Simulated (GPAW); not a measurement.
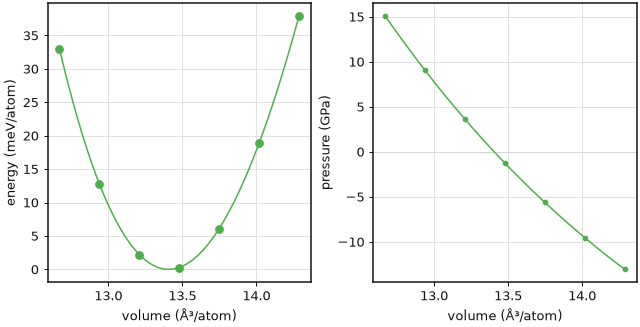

The figure shows the energy and pressure against volume for Si₂W, space group I4/mmm (No. 139).

Cell as given: a = 4.527 Å, b = 4.527 Å, c = 4.527 Å, α = 138.42°, β = 138.42°, γ = 60.27°; 3 atoms.

Calculation (GPAW 26.7.0): PAW DFT in plane waves, on a grid or in atomic orbitals, no spin polarisation; energies at scaled volumes of the given cell, shape and fractions fixed, counted from the fit's minimum, third-order Birch-Murnaghan fit. Level: PBEsol.

k mesh 12×12×12; occupations Fermi–Dirac; smearing width 0.05 eV; potentials PAW data sets made by gpaw setup for the functional; wave cutoff 600 eV; program settings basis pw.

### What equilibrium volume and bulk modulus follow from the curve?

A third-order Birch–Murnaghan fit gives V0 = 13.41 Å³/atom, B0 = 236 GPa and B′ = 4.4.

### Read off the course of the pressure.

It falls from 15.08 GPa at volume 12.67 Å³/atom to −13.05 GPa at 14.29 Å³/atom, and changes sign near 13.41 Å³/atom.

Limits of the calculation: the atomic fractions, and in a volume scan the shape, are frozen while scaling, which makes layered, chain and framework solids too stiff.

Time and hardware: the PBEsol equation of state behind this (3 atoms in its input) took 5 min of wall time on 4 MPI ranks of Arm Neoverse V1. The host was shared with other jobs, which can slow a run.
